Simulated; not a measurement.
**PbO2: density, localisation and related maps**

Input

```
crystal:
  lattice:
    - [-4.2979316135, -4.2979316135, 0.0]
    - [-4.2979316135, 4.2979316135, 0.0]
    - [2.1489658067, 2.1489658067, -5.4596626609]
  atoms:
    - { symbol: Pb, position: [0.5, 0.5, 0.0] }
    - { symbol: Pb, position: [0.0, 0.0, 0.0] }
    - { symbol: Pb, position: [1.0, 0.75, 0.5] }
    - { symbol: Pb, position: [0.5, 0.25, 0.5] }
    - { symbol: O, position: [0.7009718544, 0.5, 0.4019437087] }
    - { symbol: O, position: [0.2009718544, 0.0, 0.4019437087] }
    - { symbol: O, position: [0.2990281456, 0.5, 0.5980562913] }
    - { symbol: O, position: [0.7990281456, 0.0, 0.5980562913] }
    - { symbol: O, position: [0.7990281456, 0.75, 0.0980562913] }
    - { symbol: O, position: [0.2990281456, 0.25, 0.0980562913] }
    - { symbol: O, position: [0.2009718544, 0.75, 0.9019437087] }
    - { symbol: O, position: [0.7009718544, 0.25, 0.9019437087] }
basis:
  ecutwfc: 420
kpoints:
  mp_grid: { grid: [8, 6, 8] }
hamiltonian:
  xc: pbe
scf:
  occupations: { method: gaussian, width: 0.1 }
output:
  forces: true
  stress: true
  eigenvalues: true
  write_density: true
  write_potential: true
  elf: true
  volumetric_format: npy
relax:
  adjacent_minimum: "off"
  f_tol: 0.015
  max_steps: 60
  cell: { stress_tol: 0.15 }
```

Command:

```sh
dft run input.yaml --threads 2 --pin off --max-ram 5120MiB --backend cpu --events-out ev --progress --plain --runs-dir out
```

The fields are those of the relaxed geometry.

Space group I4₁/amd; a cell that goes back to a database of computed crystals (as listed there, or changed since), not necessarily the ambient phase.

These are results of DFT PBE, scalar-relativistic, plane waves, PAW, not measurements.

Core electrons are frozen (PAW), and the valence fields are smoothed inside the atomic spheres.

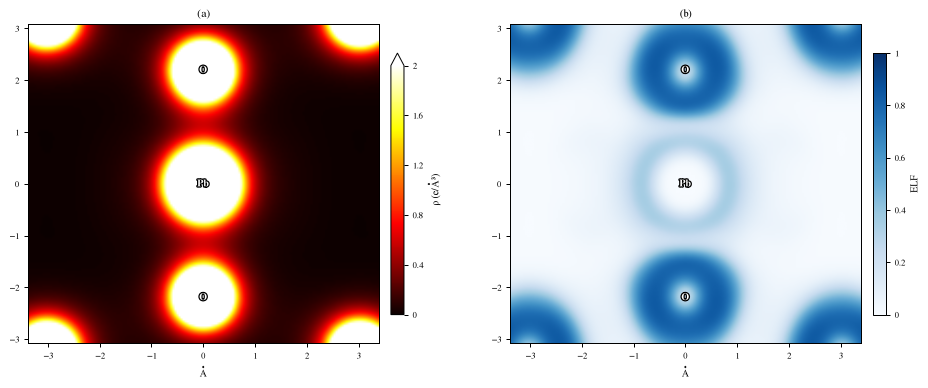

Figure 1. (a) valence pseudo-density; (b) electron localisation function on the (010) plane of the calculation cell.

Read the bonding off the picture.

Atoms in the plane: Pb and O.
Pb–O (2.19 Å): ρ is about 0.6 e/Å³ halfway; the ELF peaks at about 0.80 in the valence shell of O, 0.6 Å from its nucleus, and drops to about 0.25 between the two atoms.
Between the atoms the lowest density in this plane is 0.007 e/Å³.

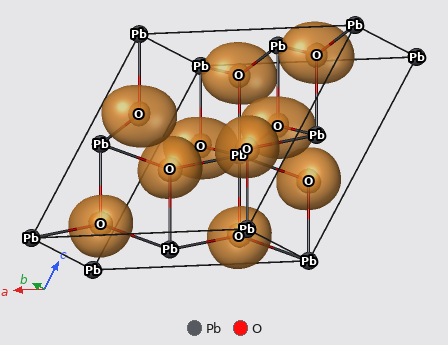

Figure 2. Isosurface of the ELF at 0.65 (orange), seen at an oblique angle. Only the valence region is drawn (cores and ρ < 0.01 e/Å³ removed). Sticks mark near contacts.

What do the ELF domains correspond to?

The surface consists of eight regions wrapped around O (the valence shell of each), counted in one cell of 12 atoms. Regions shared between cells count once.

Does the calculation give a band gap?

It is metallic or semimetallic at this level of theory: no gap opens.

The PBE cell relaxation behind this (12 atoms in its input) took 98 s of wall time on 2 threads of Arm Neoverse V1, with a peak memory of 1 GiB. The host was shared, and the program was a development build.
